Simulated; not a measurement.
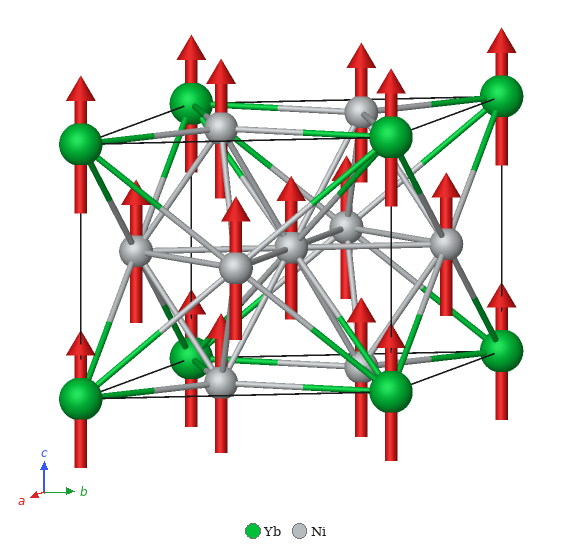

This ball-and-stick model is shown slightly off an axis. Atoms at the boundary of the simulation cell (the box) are drawn once for each face, edge or corner they touch. Arrows are the site magnetic moments above 0.25 μB; longer means larger, and red and blue are up and down (without spin-orbit coupling the axis itself is arbitrary).

This is the lowest state found for YbNi5. The numbers come from an electronic-structure code, DFT, PAW plane waves, r2SCAN, using a basis cut at 500 eV, k-grid 6×6×6, Fermi-Dirac smearing of 0.1 eV, collinear spins.

**Characterise the magnetic order.**

Ferromagnetic (within this cell). Site moments: 1 Yb +0.5 μB and 5 Ni +0.5 to +0.6 μB. The net spin moment of the whole cell is 2.8 μB, including what lies between the atoms and on sites without an arrow.

About the cell: it is a structure as deposited in the Crystallography Open Database, scaled to 96.8 % of the listed volume, and it is unrelaxed. It went into a calculation with the program.

Cost: the run behind this (6 atoms in its input) took 3.5 min of wall time on one thread (processor not recorded). The program was a development build.
